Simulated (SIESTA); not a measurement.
**Energy of ZrC along an even scaling of the cell**

System: ZrC (2 atoms in the cell).
Method: Kohn-Sham DFT of a periodic cell, PBE, PseudoDojo 0.4 standard, converted to PSML, no spin polarisation (SIESTA 5.4.2).

The 7 runs differ only in the geometry, by an even scaling of the cell at fixed fractional positions. The structure derives from an entry of the Crystallography Open Database.

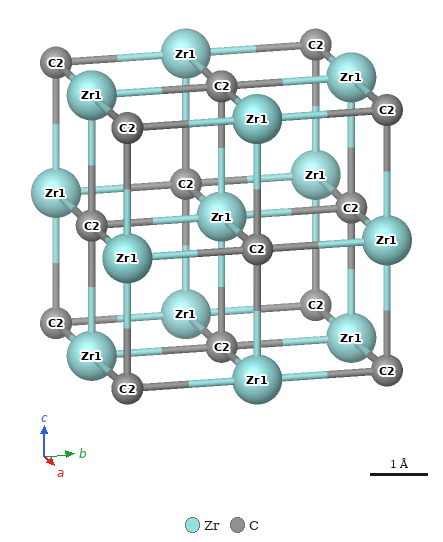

Figure 1. The structure of run 4 (ball-and-stick view of the cell 4 times as large as that of the calculation, set on its symmetry axes, seen slightly off an axis; atoms are numbered from 1 in the order of the input).

### Input of run 4
```
SystemName                      ZrC
SystemLabel                     ZrC
NumberOfSpecies                 2
NumberOfAtoms                   2
%block ChemicalSpeciesLabel
  1  40 Zr
  2   6 C
%endblock ChemicalSpeciesLabel

LatticeConstant                 1.0 Ang
%block LatticeVectors
     0.0000000000     2.3650000000     2.3650000000
     2.3650000000     0.0000000000     2.3650000000
     2.3650000000     2.3650000000     0.0000000000
%endblock LatticeVectors
AtomicCoordinatesFormat         Ang
%block AtomicCoordinatesAndAtomicSpecies
     2.3650000000     2.3650000000     2.3650000000  1
     0.0000000000     0.0000000000     0.0000000000  2
%endblock AtomicCoordinatesAndAtomicSpecies

%block kgrid.MonkhorstPack
   10   0   0  0.0
    0  10   0  0.0
    0   0  10  0.0
%endblock kgrid.MonkhorstPack
XC.Functional                   GGA
XC.Authors                      PBE
PAO.BasisSize                   DZP
PAO.EnergyShift                 0.002 Ry
Mesh.Cutoff                     800 Ry
OccupationFunction              FD
ElectronicTemperature           0.05 eV
MaxSCFIterations                120
SCF.MustConverge                false
SCF.Mixer.Method                Pulay
SCF.Mixer.Weight                0.25
SCF.Mixer.History               8
SCF.DM.Tolerance                5.0e-05
SCF.H.Tolerance                 1.0e-03 eV
WriteForces                     true
Charge.Mulliken                 end
Charge.Hirshfeld                end
Charge.Voronoi                  end
SaveRho                         true
SaveElectrostaticPotential      true
```

Command:
```bash
siesta ZrC.fdf > ZrC.out 2>&1
```

Run 2 has the same physical settings and fractional positions; its lattice vectors (Å) are:
```
   0.000000    2.333037    2.333037
   2.333037    0.000000    2.333037
   2.333037    2.333037    0.000000
```

### Results, with one run withheld

| run | volume per atom (Å³) | free energy per atom, from the lowest run given (meV) | pressure (GPa) |
| --- | --- | --- | --- |
| 1 | 12.434 | 30.36 | 14.12 |
| 2 | 12.699 | ? | ? |
| 3 | 12.963 | 1.83 | 3.47 |
| 4 | 13.228 | 0.00 | −1.14 |
| 5 | 13.493 | 5.24 | −5.14 |
| 6 | 13.757 | 16.92 | −8.91 |
| 7 | 14.022 | 34.43 | −12.23 |

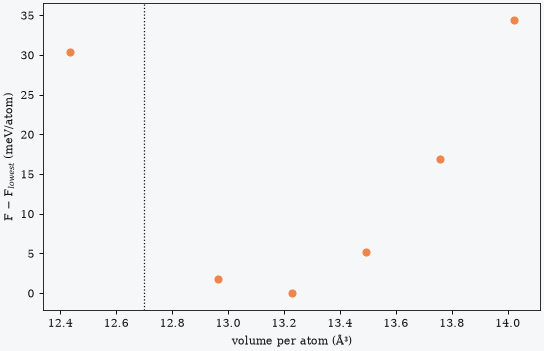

Figure 2. Free energy per atom of the runs given; the dotted line marks run 2.

What should run 2 give?

A cubic polynomial in V^(−2/3) (the Birch–Murnaghan form), fitted to the 6 runs given, misses them by at most 0.03 meV per atom. With x = V^(−2/3) − 0.17815 Å⁻², it reads F = 0.7135 − 1573.1 x + 6.3222e+05 x² + 5.4453e+05 x³ (meV per atom). At run 2 it gives 11.65 meV per atom, and the run itself gives 11.72. The slope of the fit gives a pressure −dF/dV of 8.53 GPa there, and the run prints 8.59 GPa. The two needn't agree exactly: the fit is approximate, and the printed stress carries an error of its own. The fit has its minimum at 13.161 Å³ per atom, where V d²F/dV² gives 221 GPa: the bulk modulus at this level, since symmetry fixes the shape and the positions.

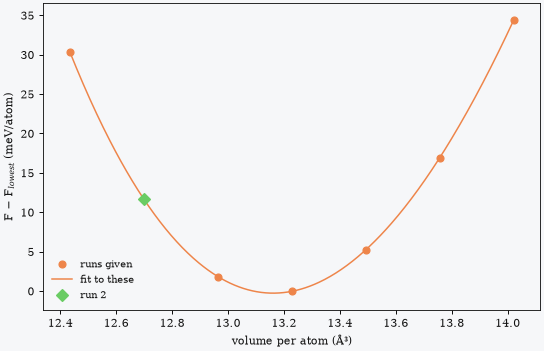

Figure 3. The fit and the withheld run.

### Some lines of the output (run 2)
```
[...]
outcell: Cell volume (Ang**3)        :     25.3977
stepf: Fermi-Dirac step function
siesta: Etot    =     -1537.726989
siesta: FreeEng =     -1537.727901
        iscf     Eharris(eV)        E_KS(eV)     FreeEng(eV)     dDmax    Ef(eV) dHmax(eV)
siesta: E_KS(eV) =            -1542.6595
siesta: E_KS - E_eggbox =     -1542.6595
siesta: Etot    =     -1542.659532
siesta: FreeEng =     -1542.661967
siesta:         Fermi =      -8.080536
siesta: Cell volume =         25.397716 Ang**3
    Orbital volume contribution        =           2.734263 eV
```

Notes: Points of doubt noted for this run: mulliken charges mean little with such far-reaching orbitals. With a small basis of atomic orbitals these values can differ much from converged plane-wave results.

Run times: 7 timed runs behind this (PBE single point; inputs of 2 atoms) took 2.4 to 3 min of wall time each (median 2.5 min), on one thread of Intel Xeon Platinum 8259CL (Skylake/Cascade Lake). Launch command of the longest: `siesta < ZrC.fdf > ZrC.out 2>&1`. The hosts were shared, so the times are rough.
